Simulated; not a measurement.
## Electronic structure of KF in real space

```
K F
1.0
     3.25895    0.00000    0.00000
     0.00000    3.25895    0.00000
     0.00000    0.00000    3.25895
K F
1 1
Direct
  0.00000 0.00000 0.00000
  0.50000 0.50000 0.50000
```

Space group Pm-3m; a structure from a database of computed crystals, not necessarily the ambient phase.

All numbers below come from DFT PBE, scalar-relativistic, plane waves, PAW.

Core electrons are frozen (PAW), and the valence fields are smoothed inside the atomic spheres.

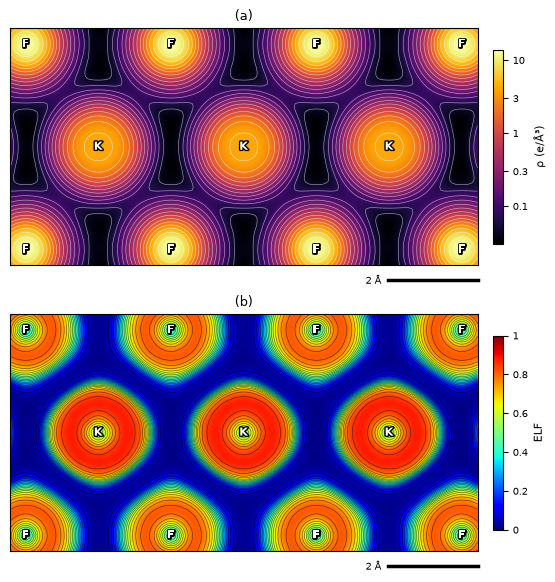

Figure 1. (a) valence charge density (pseudo); (b) ELF on the (011̄) plane of the conventional cell.

**What does the map show?**

The section cuts through K and F sites. K–F (2.82 Å): the density is about 0.09 e/Å³ at the midpoint; the ELF is about 0 at the midpoint: a closed-shell, largely ionic contact. Between the atoms the lowest density in this plane is 0.03 e/Å³. The features right at K lie inside the PAW spheres, where the map follows smoothed inner orbitals and isn't to be read closely.

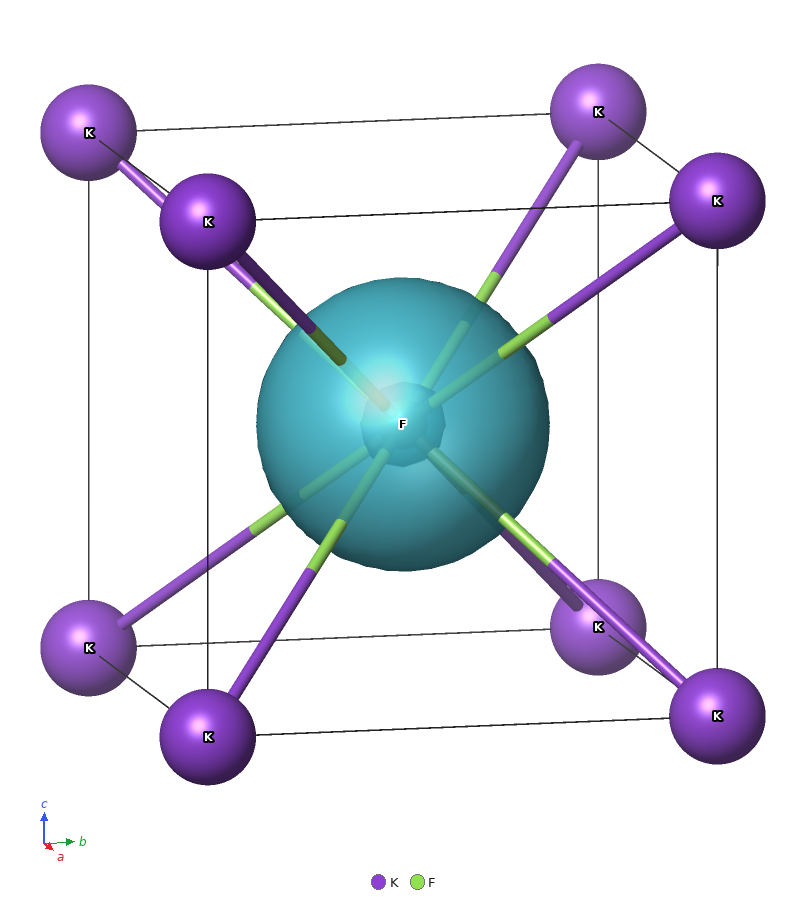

Figure 2. Isosurface of the electron localisation function at 0.65 (cyan), seen slightly off an axis. Core shells and regions of very low density are left out. Sticks mark near contacts.

**Where are the electrons localised?**

The surface consists of one region wrapped around F (its valence shell), counted in one cell of 2 atoms. Any copies at cell faces, edges or corners count once.

**Does the calculation give a band gap?**

It is gapped, with a Kohn–Sham gap of 6.3 eV on the k-point mesh, an upper bound to the gap of this method.

Timing: a run of the PBE cell relaxation behind this (2 atoms in its input) took 1.6 s on 4 threads of Arm Neoverse N1. The command was `dft run input.yaml --threads 4 --pin off --max-ram 5120MiB --backend cpu --events-out ev --progress --plain --runs-dir out`. The host was shared, and the program was a development build.
